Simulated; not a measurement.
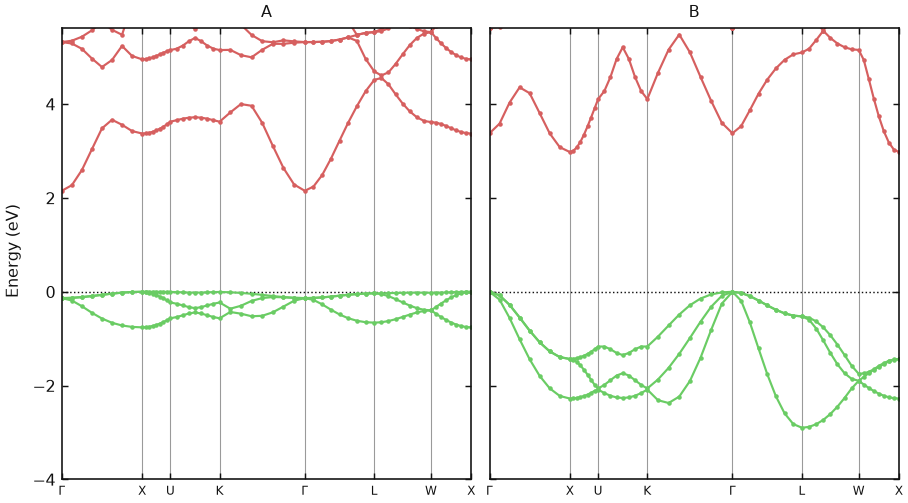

Band structures of two compounds with space group Fm-3m and 3 atoms in the cell that differ in one element, each in its own cell. Zero is the valence-band top, or the Fermi level for a metal. DFT, PBE, all-electron LAPW, scalar-relativistic, no spin polarisation.

Question: Which panel is which compound? They are Li2Se and K2Se.

Answer: A is K2Se; B is Li2Se. Gaps along the path: Li2Se 2.98 eV (indirect), at 18.0 Å³ per atom; K2Se 2.15 eV (indirect), at 37.7 Å³ per atom. Going from Li to the heavier K narrows the gap by 0.83 eV.

Of two timed runs behind this (inputs of 3 atoms), the shorter took 7.6 s of wall time and the longer 13 s, on one thread (processor not recorded). The program was a development build.
